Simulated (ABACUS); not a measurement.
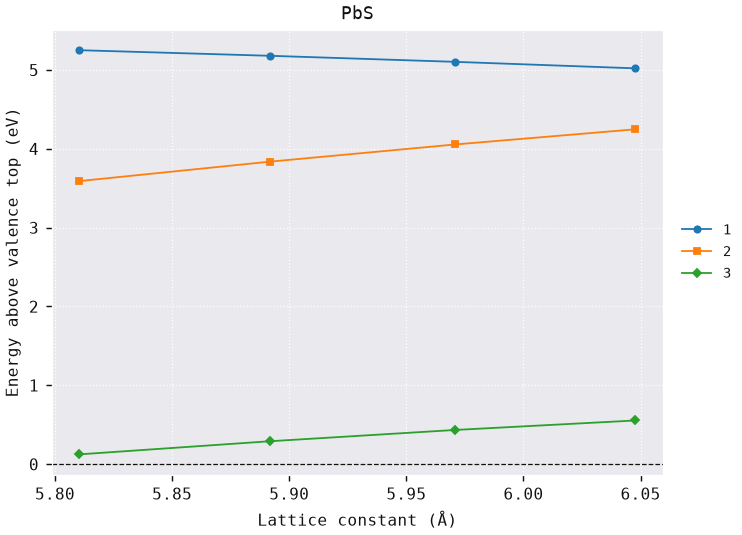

Lowest conduction level at each named k point, counted from the valence-band top at L. The curves are numbered.

System: rocksalt PbS, space group Fm-3m (No. 225), 2 atoms in the primitive cell. The cell is scaled uniformly. Level of theory: BP86, SG15 ONCV 1.2 PBE, no spin polarisation, no spin-orbit coupling, 6×6×6 k mesh, 857 eV cutoff; code ABACUS 3.10.1.

### Which curve belongs to which k point: L, X and Γ?

1 is Γ; 2 is X; 3 is L. L rises by 0.43 eV, X rises by 0.66 eV and Γ falls by 0.23 eV.

### Which of these conduction levels is lowest, and does that change?

The lowest is the one at L, over the whole range, so among these points the gap stays direct.

The potentials were made for another functional. Spin-orbit coupling is left out, which matters for Pb and can close so small a gap.

Cost: 4 timed runs behind this (BP86 equation of state; inputs of 2 atoms) needed 6.4 to 7.9 s of wall time each, on 4 MPI ranks of Intel Xeon Platinum 8259CL (Skylake/Cascade Lake). The hosts were shared with other jobs.
